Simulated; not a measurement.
Cell and atoms:

```xyz
8
Lattice="4.2142 0.0000 0.0000 0.0000 4.2142 0.0000 0.0000 0.0000 4.2142" Properties=species:S:1:pos:R:3 pbc="T T T"
Mg    0.0000    0.0000    0.0000
O     2.1071    0.0000    0.0000
Mg    0.0000    2.1071    2.1071
O     2.1071    2.1071    2.1071
Mg    2.1071    0.0000    2.1071
O     0.0000    0.0000    2.1071
Mg    2.1071    2.1071    0.0000
O     0.0000    2.1071    0.0000
```

Q: What crystal do these data define?

A: It has the composition MgO. The space group is Fm-3m (No. 225); the lattice is face-centred cubic. The prototype is rock salt (NaCl type). It has 8 atoms to the cell (4 Mg, 4 O). Each Mg has six O in an octahedral arrangement at 2.11 Å. About every O there are six Mg in an octahedral arrangement at 2.11 Å. The bonds build a three-dimensional framework.

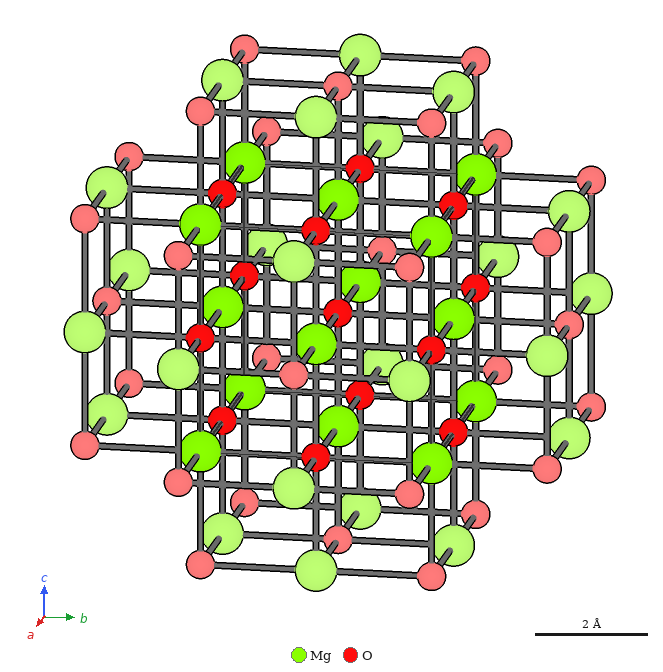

Ball-and-stick drawing of the structure, looking slightly off an axis. One conventional unit cell is framed, with atoms on its boundary repeated. Outside the box, the atoms bonded to those within are drawn, in fainter colours. Colours: magnesium green, oxygen red.

The structure comes from a measured structure from the Crystallography Open Database. A relaxation with DFT PBEsol, scalar-relativistic, plane waves, PAW gave the geometry drawn.

Timing: a run of the PBEsol cell relaxation behind this (2 atoms in its input) took 6.3 s of wall time on one thread of AMD EPYC (Zen 3), with a peak memory of 0.29 GiB. Command: `dft run input.yaml --threads 1 --pin off --max-ram 3072MiB --backend cpu --events-out ev --progress --plain --runs-dir out`. The host was shared, and the program was a development build.
